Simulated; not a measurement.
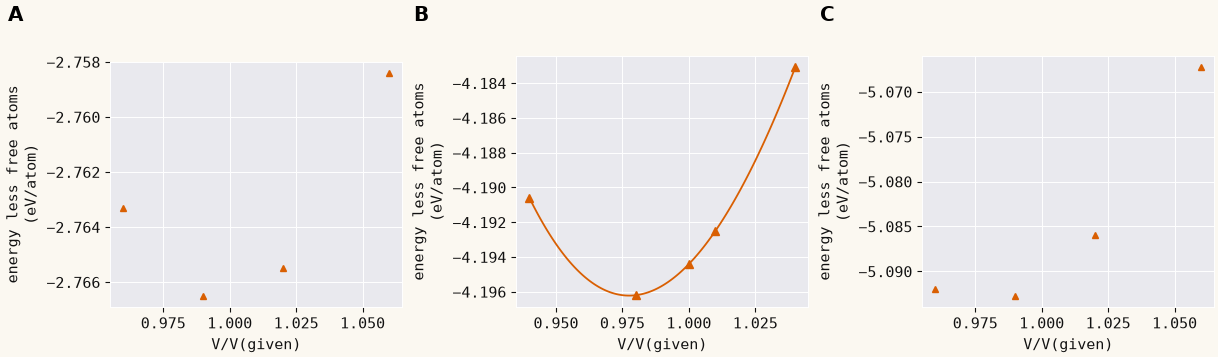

Each panel shows the energy less free atoms against V/V(given) for one of these solids: BaAlGeH, P3m1 (No. 156), 21.3 Å³/atom; LiIn, Fd-3m (No. 227), 19.5 Å³/atom; NaScSe₂, R-3m (No. 166), 23.0 Å³/atom.

How it was computed, with an electronic-structure code: periodic Kohn-Sham DFT of a crystal at fixed atoms, scaled to the stated factor times the given cell; pressure positive in compression, energy less spherical unpolarised free atoms. Level: PBEsol.

**Which panel belongs to which solid?**

A is LiIn (energy less free atoms from −2.7665 eV/atom to −2.7584 eV/atom); B is BaAlGeH (energy less free atoms from −4.1962 eV/atom to −4.1831 eV/atom, V0 20.84 Å³/atom, B0 54.9 GPa); C is NaScSe₂ (energy less free atoms from −5.0927 eV/atom to −5.0673 eV/atom).

For BaAlGeH, limits of the calculation: no spin-orbit coupling on heavy atoms; the atomic fractions, and in a volume scan the shape, are frozen while scaling, which makes layered, chain and framework solids too stiff.

For NaScSe₂, limits of the calculation: the atomic fractions, and in a volume scan the shape, are frozen while scaling, which makes layered, chain and framework solids too stiff.

Run times: 13 timed runs behind this (inputs of 4 atoms) needed 17 to 49 s of wall time each (median 32 s), on one thread of Intel Xeon 6975P-C (Granite Rapids) or Intel Xeon Platinum 8488C (Sapphire Rapids). The hosts were shared with other jobs. The program was a development build.
